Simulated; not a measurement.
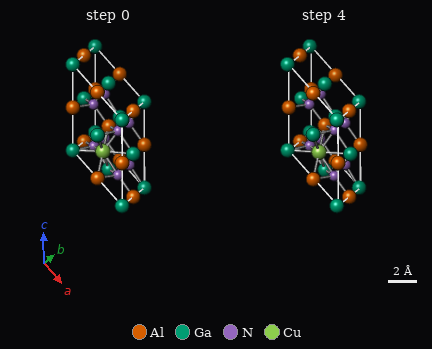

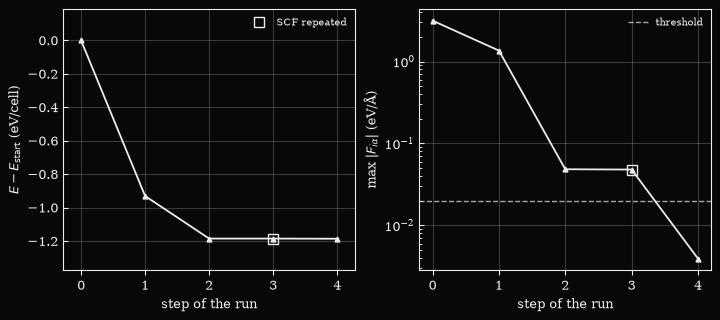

First and last geometry of a relaxation of a defect cell of composition Al4Ga4CuN8, with the history of the run. Style: ball-and-stick. Shown: the cell of the calculation, slightly off an axis.

Case: Cu interstitial, charge +0, atoms relaxed. The atoms of the start lie slightly off their symmetric places, so part of the fall in energy undoes that.

Level of theory: DFT PBE, scalar-relativistic, plane waves, PAW.

Input file:
```yaml
crystal:
  lattice:
    - [3.1682734786, 3.1682734786, 4.4631407452]
    - [3.1682734786, -3.1682734786, -4.4631407452]
    - [-3.1682734786, 3.1682734786, -4.4631407452]
  atoms:
    - { symbol: Al, position: [0.5, 0.5, 0.5] }
    - { symbol: Al, position: [0.5, 0.0, 0.0] }
    - { symbol: Al, position: [0.0, 0.0, 0.5] }
    - { symbol: Al, position: [0.0, 0.5, 0.0] }
    - { symbol: Ga, position: [0.5, 0.5, 0.0] }
    - { symbol: Ga, position: [0.5, 0.0, 0.5] }
    - { symbol: Ga, position: [0.0, 0.0, 0.0] }
    - { symbol: Ga, position: [0.0, 0.5, 0.5] }
    - { symbol: "N", position: [0.25, 0.3808625417, 0.1308625417] }
    - { symbol: "N", position: [0.25, 0.8808625417, 0.6308625417] }
    - { symbol: "N", position: [0.75, 0.8808625417, 0.1308625417] }
    - { symbol: "N", position: [0.75, 0.3808625417, 0.6308625417] }
    - { symbol: "N", position: [0.75, 0.8691374583, 0.6191374583] }
    - { symbol: "N", position: [0.75, 0.3691374583, 0.1191374583] }
    - { symbol: "N", position: [0.25, 0.3691374583, 0.6191374583] }
    - { symbol: "N", position: [0.25, 0.8691374583, 0.1191374583] }
    - { symbol: Cu, position: [0.5007964649, 0.243683626, 0.2609483038], spin: 1.0 }
basis:
  ecutwfc: 420
  xc_grid: 2
kpoints:
  mp_grid: { grid: [3, 3, 3], shift: [0.0, 0.0, 0.0] }
hamiltonian:
  xc: pbe
scf:
  occupations: { method: gaussian, width: 0.02 }
output:
  forces: true
  stress: false
  eigenvalues: true
  populations: true
  write_density: true
  write_potential: true
  elf: true
  volumetric_format: npy
magnetization:
  spin_polarized: true
relax:
  adjacent_minimum: "off"
  f_tol: 0.02
  max_steps: 60
```

Run as
```bash
dft run input.yaml --threads 4 --pin off --max-ram 10240MiB --backend cpu --events-out ev --progress --plain --runs-dir out
```

What do the curves and the structures tell?

Answer. It converged. After 3 accepted moves (4 points after the start) the energy has fallen by 1.186 eV per cell of the calculation. The largest force component goes from 3.2 to 0.0039 eV/Å. 1 step only repeated the SCF at the same geometry. The largest moves, 0.099 Å, are those of Al1 and Ga6. Al1 goes along [0 1 1]. Largest moves by element: Al 0.099 Å, Ga 0.099 Å, Cu 0.074 Å, N 0.064 Å. The lattice vectors keep their values. Near-neighbour distances that change, for instance: Ga6–Cu17 2.163 → 2.334 Å, Al1–Cu17 2.216 → 2.330 Å, N12–Cu17 1.913 → 2.023 Å, Ga8–Cu17 2.238 → 2.334 Å. Bond angles that change, for instance: N13–Al1–N15 112.3° → 117.9°, N10–Ga8–N15 110.6° → 116.0°, N13–Al1–Cu17 125.2° → 121.0°. The program noted that the starting moments weren't kept.

```csv
step,"E − E(0), meV/atom","largest force component, eV/Å",note
0,0.00,3.1575,
1,-54.73,1.3613,
2,-69.70,0.0484,
3,-69.70,0.0481,"same geometry, SCF repeated"
4,-69.76,0.0039,
```

Limits of the set-up: the periodic images lie only 6.3 Å apart, so the values are limited by the cell's size.

Time and hardware: a run of the PBE relaxation behind this (17 atoms in its input) needed 67 s of wall time on 4 threads of Arm Neoverse V2, with a peak memory of 0.84 GiB. The host was shared, so the time is rough. The program was a development build.
